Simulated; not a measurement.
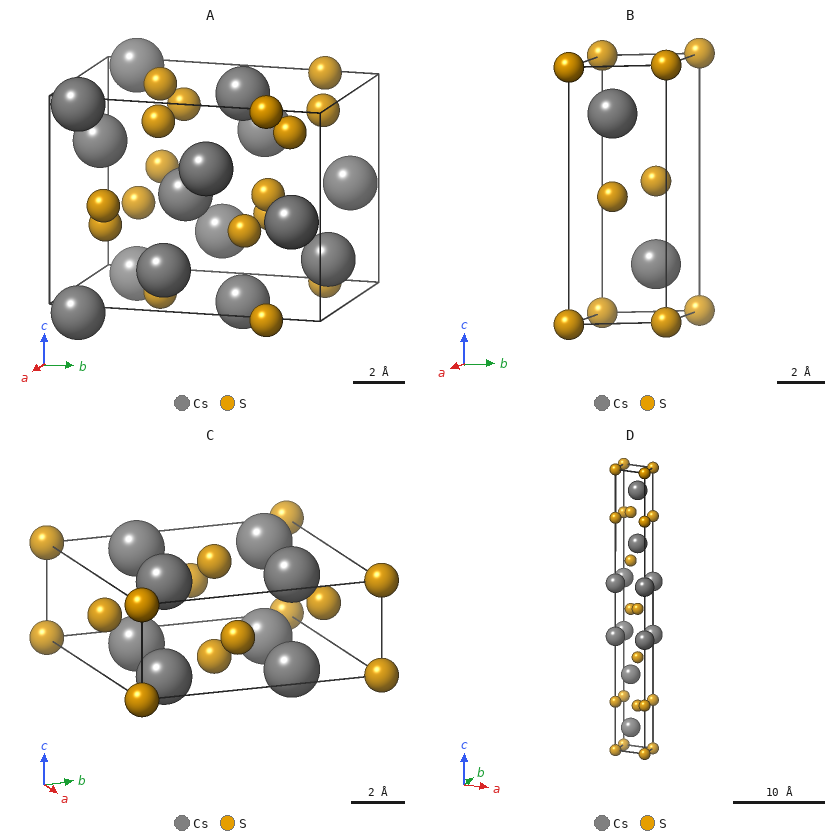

Four structures of Cs₂S₃, each relaxed to rest (conventional cells in solid outline, small ones repeated, each panel with its own scale). Method: DFT PBE, scalar-relativistic, plane waves, PAW, without spin polarisation.

**Name the structure in each panel.**

A: 20 atoms a cell on a base-centred orthorhombic lattice, Cmc2_1; B: 5 atoms a cell on a primitive hexagonal lattice, P-3m1; C: 10 atoms a cell on a primitive tetragonal lattice, P4/mbm; D: 15 atoms a cell on a rhombohedral (trigonal R) lattice, R-3m.

**Which of these is lowest in energy, and how far above it do the others lie?**

A, then C (+408 meV/atom), D (+510 meV/atom) and B (+535 meV/atom), energies at zero smearing.

**Collect the results in a table.**

| panel | structure | E − E(lowest) (meV/atom) | volume (Å³/atom) | gap (eV) |
| --- | --- | --- | --- | --- |
| A | Cmc2_1 | 0 | 36.9 | 1.37 |
| C | P4/mbm | 408 | 36.5 | metal |
| D | R-3m | 510 | 34.3 | metal |
| B | P-3m1 | 535 | 35.7 | metal |

Some of these may be structure types tried for this composition rather than known phases, and the most stable form need not be among them. Gaps are taken on the k-mesh, the band path or extra points of each run.

Timing: 4 timed runs behind this (PBE cell relaxation; inputs of 5 to 10 atoms) took 84 s to 7.1 min of wall time each, on one thread of various Arm Neoverse and Intel Xeon processors. Launch command: `dft run input.yaml --threads 1 --pin off --max-ram 2560MiB --backend cpu --events-out ev --progress --plain --runs-dir out`. The hosts were shared, and the program was a development build.
